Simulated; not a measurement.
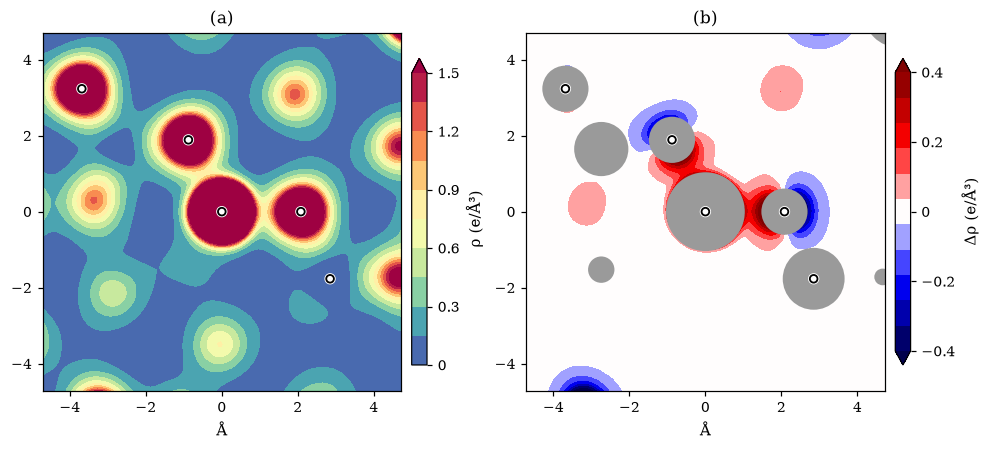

A point defect in Al2InN3, in a 48-site supercell (relaxed): (a) valence pseudo-density and (b) its difference from the perfect crystal, on a plane through the defect site (centre) and two of its neighbours; periodic copies of the defect may show near the edges. Circles mark nuclei; grey discs cover the cores in (b).

Host space group Cmc2_1; k mesh 2×2×2, Gaussian smearing of 0.05 eV; spin-polarised. The host cell comes from a database of computed structures, not from a measurement. Periodic copies of the defect are only 7.7 Å apart, so its states may overlap. The defect started at one place with small seeded moments; other sites and spin states weren't tried.

Level of theory: DFT PBE, scalar-relativistic, plane waves, PAW.

### Which defect is it: a nitrogen vacancy, Hf on an indium site or interstitial H?

Hf on an indium site: the site holds an atom whose density differs from that of its host twins. Counted by group (filled d shells left out), the cell holds 1 valence electron more than the perfect one, and no moment. The electron count is odd, yet no moment remains: both spins share partly filled bands (by smearing, or filled at some k-points only), which isn't shown to be the ground state.

Cost: 3 timed runs behind this (inputs of 48 atoms) needed 4.6 s to 2.4 min of wall time each, on 4 threads of Intel Xeon 6975P-C (Granite Rapids). Launch command: `dft run input.yaml --threads 4 --pin off --max-ram 10240MiB --backend cpu --events-out ev --progress --plain --runs-dir out`. The machines were shared with other jobs. The program was a development build.
